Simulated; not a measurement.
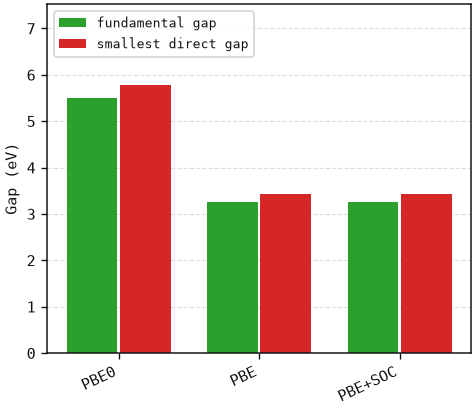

Gaps of Sr₃Zr₂O₇, space group I4/mmm (No. 139), 12 atoms in the cell, at several levels of theory on one cell (plane waves and PAW; edges over the mesh and the special points).

> How does the gap depend on the level, and does its kind change?

In rising order: PBE+SOC 3.26 eV, PBE 3.26 eV and PBE0 5.50 eV. It is indirect at every level.

Time and hardware: 3 timed runs behind this took 9.3 s to 4.2 min of wall time each, on one NVIDIA H100 GPU, with 2 threads of AMD EPYC 7R13 (Zen 3). Shared hosts; development build.
